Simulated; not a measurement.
System: AlGa₃N₄.

```
CELL_PARAMETERS angstrom
4.46534 0.00000 4.46534
4.46534 0.00000 -4.46534
0.00000 4.46534 0.00000
ATOMIC_POSITIONS crystal
Al 0.00000 0.00000 0.00000
Al 0.50000 0.50000 0.00000
Ga 0.24604 0.24604 0.50000
Ga 0.74604 0.74604 0.50000
Ga 0.00792 0.50000 0.00000
Ga 0.50792 0.00000 0.00000
Ga 0.24604 0.75396 0.50000
Ga 0.74604 0.25396 0.50000
N 0.49766 0.25535 0.75535
N 0.99766 0.75535 0.75535
N 0.25769 0.50000 0.24932
N 0.75769 0.00000 0.24932
N 0.49766 0.74465 0.75535
N 0.99766 0.24465 0.75535
N 0.24699 0.00000 0.23998
N 0.74699 0.50000 0.23998
```

Space group Cm; a cell that goes back to a database of computed crystals (as listed there, or changed since), not necessarily the ambient phase; not relaxed (largest force 0.5 eV/Å).

Theory: DFT r2SCAN, scalar-relativistic, plane waves, PAW.

Question: What will maps of the valence pseudo-density and electron localisation function show?

Answer: Al–N (1.89 Å): ρ at the midpoint is about 0.7 e/Å³; the ELF peaks at about 0.90 between the atoms (a polar covalent bond).
Ga–N (1.96 Å): ρ is about 0.73 e/Å³ halfway; the ELF peaks at about 0.85 in the valence shell of N, 0.7 Å from its nucleus, and is about 0.45 at the midpoint.

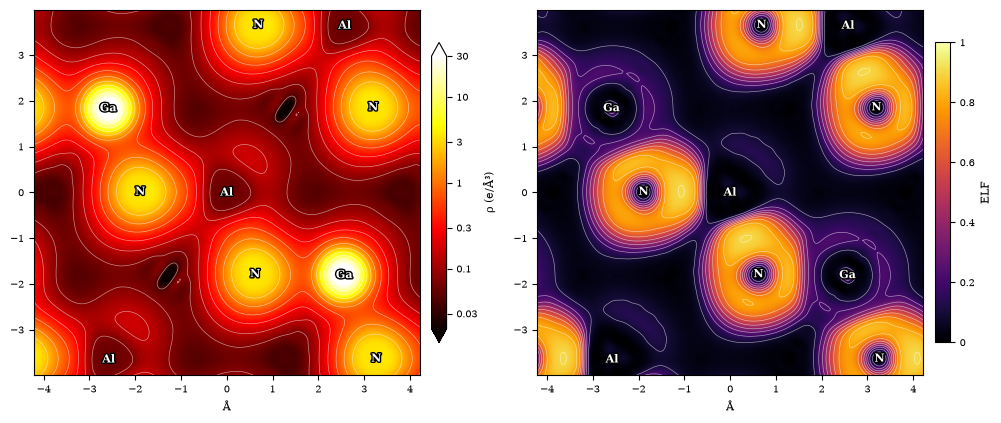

Computed valence pseudo-density and electron localisation function on the (111) plane of the conventional cell, in this order. 

The density is the valence pseudo-density of a PAW calculation; it isn't the true density close to the nuclei.

Time and hardware: a run of the r2SCAN single point behind this (8 atoms in its input) took 18 s on 2 threads of Intel Xeon Platinum 8375C (Ice Lake), with a peak memory of 0.62 GiB. Launch command: `dft run input.yaml --threads 2 --pin off --max-ram 5120MiB --backend cpu --events-out ev --progress --plain --runs-dir out`. The host was shared with other jobs. The program was a development build.
